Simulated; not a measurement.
# Li2CuO2 (Immm): equation of state

How stiff is Li2CuO2 in PBE, and what volume does it want? The cell is scaled to several volumes.

All numbers are computed with an electronic-structure code; they aren't measurements. Logs are shortened: lines on timing, memory, paths and dates and some standing lists are left out, and cuts for length are marked.

## (1) The crystal as given

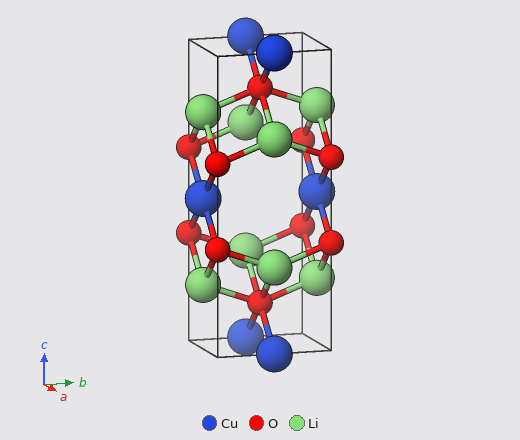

The structure, seen slightly off an axis (copper blue, oxygen red, lithium green).

## (2) Single point, PBE, 9.21 Å³/atom (volume scaled by 0.94)

input.yaml

```yaml
crystal:
  lattice:
    - [-1.4009158899, 1.7899340234, 4.5929853879]
    - [1.4009158899, -1.7899340234, 4.5929853879]
    - [1.4009158899, 1.7899340234, -4.5929853879]
  atoms:
    - { symbol: Cu, position: [0.5, 0.0, 0.5] }
    - { symbol: O, position: [0.6423, 0.6423, 0.0] }
    - { symbol: O, position: [0.3577, 0.3577, 0.0] }
    - { symbol: Li, position: [0.2131, 0.7131, 0.5] }
    - { symbol: Li, position: [0.7869, 0.2869, 0.5] }
hamiltonian:
  xc: pbe
  pseudopotentials: { kind: paw }
kpoints:
  mp_grid: { grid: [12, 12, 12] }
scf:
  occupations: { method: fermi_dirac, width: 0.05 }
output:
  forces: true
  stress: true
  eigenvalues: true
```

Potentials or basis: built-in PAW.

The run is started by

```sh
$ dft run input.yaml --threads 2 --pin off --max-ram 5632MiB --backend cpu --events-out ev --progress --plain --runs-dir out
```

The log of the run:

```text
Warning: RAYON_NUM_THREADS=2 ignored (pool sized by the plan → 2); use --threads N
basis.fft_grid_basis auto: the FFT boxes are laid along the combinations [[1, 0, 1], [0, 1, 1], [0, 0, 1]] of the cell's own vectors, 3.580, 2.802 and 5.125 Å long. The dense box has 24×20×36 points. Along the cell's own vectors, as sized, it would have 36×36×36, 2.70 times as many. Of the 8 symmetry operations that the crystal satisfies within crystal.symmetry.tolerance (time reversal apart; of a slab, those that keep its plane) the dense box along the cell's own vectors carries 8, and the one as laid loses 6 of those. basis.fft_grid_basis: typed keeps the cell's own vectors: state it where this run's energies or levels are differenced outside the engine with another run's, or held beside a run that keeps those vectors.
Engine: dft, x86_64-unknown-linux-gnu
Pseudopotentials: kind: paw
Pseudopotential: Cu, paw, valence charge 19, recommended cutoff 420 eV (normal), Cu.paw
Pseudopotential: O, paw, valence charge 6, recommended cutoff 420 eV (normal), O.paw
Pseudopotential: Li, paw, valence charge 3, recommended cutoff 420 eV (normal), Li.paw
Functional definition: PBE
  parameter kappa = 0.804
  parameter beta = 0.06672455060314922
  exchange = pbe_x(kappa = kappa, mu = beta*pi^2/3)
  correlation = pbe_c(beta = beta)
Crystal: 5 atoms, lattice volume = 46.069 Å³
Basis set: ecut = 420 eV, 899 PW (Γ), FFT grids on a1+a3, a2+a3, a3, exchange–correlation on 48×40×72 points (8 copies of the dense FFT grid, shifted against one another)
Bands: 24, of which v1, the nominal top of the filled ones, is band 19 counted from 1 (18 counted from 0)
Symmetry: 8 space group operations
Space group: Immm (ITA 71), of the structure as read, at distance tolerance 3.6e-5 Å
k-points: 280 of 1728
Non-local potential: Cu, projectors of the file, l = 0: 3, l = 1: 2, l = 2: 3, l = 3: 1
Non-local potential: O, projectors of the file, l = 0: 2, l = 1: 2, l = 2: 1
Non-local potential: Li, projectors of the file, l = 0: 3, l = 1: 2, l = 2: 1
PAW form: soft (Blöchl's): semilocal exchange-correlation on the pseudo side does not see the compensation charge
PAW one-centre angular grid: Cu, 590 points (default); XC on 64 Gauss nodes
PAW one-centre angular grid: O, 110 points (default); XC on 64 Gauss nodes
PAW one-centre angular grid: Li, 110 points (default); XC on 64 Gauss nodes
Initial density: superposition of atomic densities (neutral atoms: chi_scale 0, normalization atom), corrected by the library's trained network
Initial wavefunctions: pseudopotential atomic-orbital guess
Functional: x = pbe(κ = 0.804, μ = 0.2195149727645171), c = pbe(β = 0.06672455060314922)
SCF iter   1: F=—  HF=-8171.125568 eV  |F-HF|=—  |Δ(HF+E_count)|=         —  Δρ=7.38e-3  dr2=1.48e-2  ethr=1.77e-3  ⟨swp⟩=5.8  Hψ=26539  notcnv=0
preconditioner: auto → LDOS  [metal: Δε(μ)=0.004 eV  Ē_g=13.178 eV  σ=0.050 eV  W_gap=0.02  n_scr=10 (ndim 8)  ℏωp=27.4 eV  f_vac=0.074  D(μ)=3.43/eV (n_scr^D=34)  β→1.0]
SCF iter   2: F=—  HF=-8171.124487 eV  |F-HF|=—  |Δ(HF+E_count)|=   1.08e-3  Δρ=3.65e-3  dr2=4.50e-3  ethr=4.01e-5  ⟨swp⟩=2.2  Hψ=12464  notcnv=0  defer=258
SCF iter   3: F=—  HF=-8171.124529 eV  |F-HF|=—  |Δ(HF+E_count)|=   4.24e-5  Δρ=3.98e-3  dr2=5.35e-3  ethr=1.22e-5  ⟨swp⟩=1.7  Hψ=9367  notcnv=0  defer=258
SCF iter   4: F=—  HF=-8171.123863 eV  |F-HF|=—  |Δ(HF+E_count)|=   6.66e-4  Δρ=1.75e-3  dr2=1.30e-3  ethr=1.22e-5  ⟨swp⟩=2.0  Hψ=7541  notcnv=0  defer=258
SCF iter   5: F=—  HF=-8171.123846 eV  |F-HF|=—  |Δ(HF+E_count)|=   1.64e-5  Δρ=1.29e-3  dr2=4.19e-4  ethr=3.52e-6  ⟨swp⟩=2.0  Hψ=9308  notcnv=0  defer=258
SCF iter   6: F=—  HF=-8171.123743 eV  |F-HF|=—  |Δ(HF+E_count)|=   1.03e-4  Δρ=2.67e-4  dr2=2.55e-5  ethr=1.13e-6  ⟨swp⟩=2.0  Hψ=9390  notcnv=0  defer=258
SCF iter   7: F=—  HF=-8171.123861 eV  |F-HF|=—  |Δ(HF+E_count)|=   1.17e-4  Δρ=5.32e-5  dr2=7.92e-7  ethr=6.88e-8  ⟨swp⟩=2.2  Hψ=10487  notcnv=0  defer=257
SCF iter   8: F=-8171.123860 eV  HF=-8171.123860 eV  |F-HF|=6.60e-8  |Δ(HF+E_count)|=   7.84e-8  Δρ=1.50e-5  dr2=6.75e-8  ethr=2.70e-10  ⟨swp⟩=6.0  Hψ=28592  notcnv=0
SCF 1 converged in 8 iterations: F = -8171.123860 eV  dr2 = 6.75e-8
SCF converged after 8 iterations
Free energy (F): -8171.123860 eV
Harris-Foulkes:  -8171.123860 eV  (|F-HF|=6.60e-8)
Internal energy: -8171.095639 eV  (E = F + TS)
E sigma→0 (E₀):  -8171.109750 eV
Entropy (-TS):   -0.028221 eV (-5.644 meV/atom)
Fermi energy:    8.183449 eV
--- Per-component energies (eV) ---
  E_band       = -675.463055
  E_kinetic    = 697.907844
  E_local      = -6535.198931  (includes V_loc(G=0)·N_el)
  E_nonlocal   = 419.600545
  E_hartree    = 2809.416732
  E_xc         = -260.592550
  E_vxc        = -334.205646  (∫ρ·V_xc dr)
  E_paw        = -2018.256551  (= ΣΔE_a)
  E_vpaw       = -542.429912  (= ΣTr[D̂ρ^β])
  E_aug_tail   = 0.005225  (compensation charges beyond the density's cutoff)
  E_ewald      = -3283.977954
  E_smearing   = -0.028221  (= −TS)
  E_closure    = 0.000000  (closes the sum)
  Σ components = -8171.123860   (vs F -8171.123860, Δ=0.00e0)
--- Forces (eV/Å), atoms counted from 1 ---
  atom   1  Cu     0.00000000     0.00000000    -0.00000000
  atom   2  O      0.00000000     0.00000000     0.43991100
  atom   3  O      0.00000000     0.00000000    -0.43991100
  atom   4  Li     0.00000000     0.00000000    -0.31077484
  atom   5  Li     0.00000000     0.00000000     0.31077484
  max |Σ_I F_I| component: 1.67e-16 eV/Å
--- Stress (GPa, compression-positive) ---
       16.412243       0.000000       0.000000
        0.000000       6.380183       0.000000
        0.000000       0.000000      11.379989
  P = ⅓ Tr σ = 11.3908 GPa (113.908 kbar)
--- Band table (eV; the first three rows and the last of 280) ---
  k-point 0: bands = ["-104.7634", "-62.2529", "-62.2418", "-61.9093", "-36.6341", "-36.4435", "-11.0375", "-10.0521", "1.3958", "2.6583", "2.9770", "4.5316", "4.8105", "5.4302", "5.4920", "5.5887", "5.5894", "6.2874", "8.2899", "10.2909", "13.4588", "18.0200", "18.3950", "19.3923"]
  k-point 1: bands = ["-104.7634", "-62.2543", "-62.2416", "-61.9092", "-36.6261", "-36.4483", "-10.9876", "-10.0484", "1.4888", "2.6347", "3.0244", "4.2541", "4.7549", "5.0540", "5.3283", "5.7130", "5.8910", "6.2837", "8.2715", "10.5310", "13.8068", "17.1795", "19.2483", "19.3119"]
  k-point 2: bands = ["-104.7631", "-62.2581", "-62.2412", "-61.9091", "-36.6044", "-36.4614", "-10.8477", "-10.0394", "1.7516", "2.5827", "3.1679", "3.8077", "3.9433", "4.9259", "5.2421", "5.9487", "6.0636", "6.2330", "8.2695", "11.0003", "14.6655", "16.5997", "18.9114", "19.2611"]
  k-point 279: bands = ["-104.7634", "-62.2529", "-62.2418", "-61.9093", "-36.6337", "-36.4437", "-10.8097", "-10.3418", "2.0761", "2.8596", "3.2315", "3.9027", "4.4707", "4.8006", "4.8801", "5.4580", "5.5900", "6.8214", "8.7511", "11.3036", "13.7496", "17.6481", "18.7567", "19.4852"]
```

Run time: 17 s. Hardware: 2 threads of AMD EPYC (Zen 3), shared host; peak memory 0.53 GiB.

Results:

- Free energy: -8171.1239 eV
- Pressure: 11.4 GPa
- Largest force: 0.440 eV/Å
- Band gap on the k mesh: none (metal or under the smearing width)

Caveat: the pressure holds a Pulay correction of +0.6 GPa for the finite cutoff; an odd number of electrons without spin polarisation forces a metal; a magnetic or distorted state may lie lower; the run has no spin polarisation, which matters if the crystal is magnetic; semilocal functionals often make such compounds metallic where correlation or magnetic order opens a gap, which also shifts bond lengths.

## (3) Single point, PBE, 9.41 Å³/atom (volume scaled by 0.96)

input.yaml, as its differences from that of step 2:

```diff
@@ -2,5 +2,5 @@
   lattice:
-    - [-1.4009158899, 1.7899340234, 4.5929853879]
-    - [1.4009158899, -1.7899340234, 4.5929853879]
-    - [1.4009158899, 1.7899340234, -4.5929853879]
+    - [-1.4107818198, 1.8025396079, 4.6253314212]
+    - [1.4107818198, -1.8025396079, 4.6253314212]
+    - [1.4107818198, 1.8025396079, -4.6253314212]
   atoms:
```

Potentials or basis: built-in PAW.

The run is started by

```sh
$ dft run input.yaml --threads 2 --pin off --max-ram 5632MiB --backend cpu --events-out ev --progress --plain --runs-dir out
```

It took 19 s on 2 threads of AMD EPYC (Zen 3), shared host; peak memory 0.54 GiB.

It converged, with:

* Free energy: -8171.1842 eV
* Pressure: 8.4 GPa
* Largest force: 0.316 eV/Å
* Band gap on the k mesh: none (metal or under the smearing width)

Caveat: the pressure holds a Pulay correction of +0.6 GPa for the finite cutoff; an odd number of electrons without spin polarisation forces a metal; a magnetic or distorted state may lie lower; the run has no spin polarisation, which matters if the crystal is magnetic; semilocal functionals often make such compounds metallic where correlation or magnetic order opens a gap, which also shifts bond lengths.

## (4) Single point, PBE, 9.61 Å³/atom (volume scaled by 0.98)

input.yaml, as its differences from that of step 3:

```diff
@@ -2,5 +2,5 @@
   lattice:
-    - [-1.4107818198, 1.8025396079, 4.6253314212]
-    - [1.4107818198, -1.8025396079, 4.6253314212]
-    - [1.4107818198, 1.8025396079, -4.6253314212]
+    - [-1.4205116571, 1.8149713083, 4.6572312666]
+    - [1.4205116571, -1.8149713083, 4.6572312666]
+    - [1.4205116571, 1.8149713083, -4.6572312666]
   atoms:
@@ -22 +22,5 @@
   eigenvalues: true
+  write_density: true
+  write_potential: true
+  elf: true
+  volumetric_format: npy
```

The run is started by

```sh
$ dft run input.yaml --threads 2 --pin off --max-ram 5632MiB --backend cpu --events-out ev --progress --plain --runs-dir out
```

Wall time 27 s (2 threads of AMD EPYC (Zen 3), shared host); peak memory 0.55 GiB.

The run converged. Its results:

```yaml
Free_energy: -8171.2272 eV
Pressure: 5.7 GPa
Largest_force: 0.254 eV/Å
Band_gap_on_the_k_mesh: none (metal or under the smearing width)
```

Caveat: the pressure holds a Pulay correction of +0.6 GPa for the finite cutoff; an odd number of electrons without spin polarisation forces a metal; a magnetic or distorted state may lie lower; the run has no spin polarisation, which matters if the crystal is magnetic; semilocal functionals often make such compounds metallic where correlation or magnetic order opens a gap, which also shifts bond lengths.

(Continued in part 2 of 2.)
